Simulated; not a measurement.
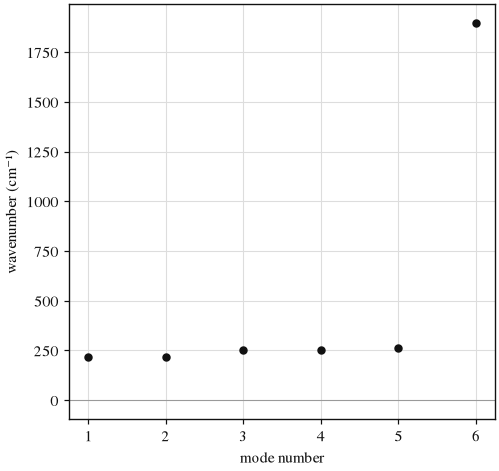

The picture above shows the zone-centre optical phonon frequencies (the three acoustic modes are left out) for SrC₂, space group I4/mmm (No. 139).

Structure:
```
CELL_PARAMETERS angstrom
-1.97999 1.97999 3.32755
1.97999 -1.97999 3.32755
1.97999 1.97999 -3.32755
ATOMIC_POSITIONS crystal
Sr 0.00000 0.00000 0.00000
C 0.40603 0.40603 0.00000
C 0.59397 0.59397 0.00000
```

Computed with an electronic-structure code: harmonic phonon frequencies at the zone centre with atoms at rest in the given cell, without the long-range term of polar modes, the three translations left out, imaginary frequencies are negative; plane waves with PAW datasets, Γ-centred k mesh. Level: LDA, no spin polarisation.

wave cutoff 420 eV; k mesh 10×10×10; occupations fixed; volume relative to the relaxed cell 0.98; phonon method linear response.

What do the frequencies say about stability?

Answer. No frequency is imaginary, so the structure is stable to these displacements (zone-boundary modes weren't tested here).

Where does the highest mode lie?

Answer. The highest mode lies at 1895.8 cm⁻¹ (without the field of polar modes).

The computed values:

| frequency (cm⁻¹) |
| --- |
| 217.0 |
| 217.0 |
| 250.4 |
| 250.4 |
| 261.6 |
| 1895.8 |

The LDA phonon run behind this needed 2.2 min of wall time on one thread of Intel Xeon Platinum 8488C (Sapphire Rapids), with a peak memory of 1 GiB. The command was `dft run input.yaml --threads 1 --pin off --max-ram 3072MiB --backend cpu --events-out ev --progress --plain --runs-dir out`. The host was shared with other jobs. The program was a development build.
